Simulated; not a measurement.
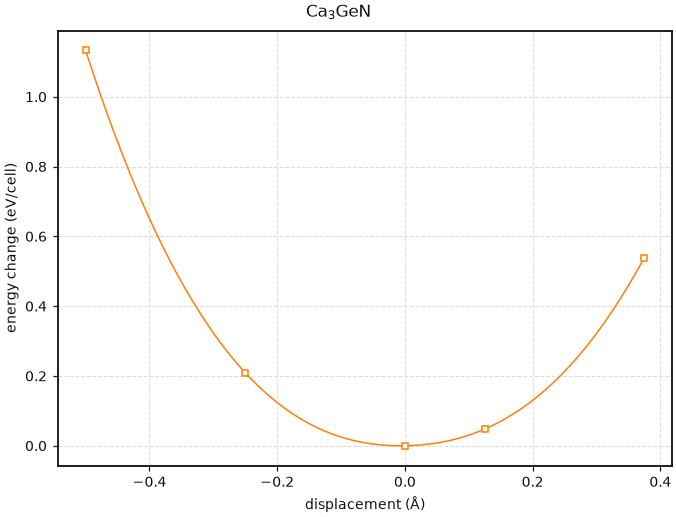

The picture above shows the energy change against displacement for Ca₃GeN, space group Pm-3m (No. 221).

Starting cell:
```yaml
crystal:
  lattice:
    - [4.75730, 0.00000, 0.00000]
    - [0.00000, 4.75730, 0.00000]
    - [0.00000, 0.00000, 4.75730]
  atoms:
    - { symbol: Ca, position: [0.00000, 0.50000, 0.50000] }
    - { symbol: Ca, position: [0.50000, 0.00000, 0.50000] }
    - { symbol: Ca, position: [0.50000, 0.50000, 0.00000] }
    - { symbol: Ge, position: [0.00000, 0.00000, 0.00000] }
    - { symbol: N, position: [0.50000, 0.50000, 0.50000] }
```

Calculation: all atoms of one element of a crystal moved along a line, all else fixed, by plane-wave density functional theory with PAW datasets, free energies less that of the undisturbed cell; scalar-relativistic. Level: r2SCAN, no spin polarisation.

wave cutoff 500 eV; k mesh 10×10×10; occupations Gaussian; smearing width 0.15 eV; k shift (0, 0, 0) (mesh steps); start as given; moved element N; direction (1, 0, 0) (Cartesian unit vector).

### Is the given structure stable along this path?

Yes: the energy rises on both sides of the starting structure, which is therefore a minimum along this path.

Caveats: no spin polarisation, a magnetic state may lie lower; reference crystal is not relaxed.

Run times: 5 of the runs behind this (r2SCAN single point; inputs of 5 atoms) took 27 to 90 s of wall time each (median 89 s), on one thread of Arm Neoverse V2. Launch command: `dft run input.yaml --threads 1 --pin off --max-ram 2560MiB --backend cpu --events-out ev --progress --plain --runs-dir out`. The hosts were shared with other jobs. The program was a development build.
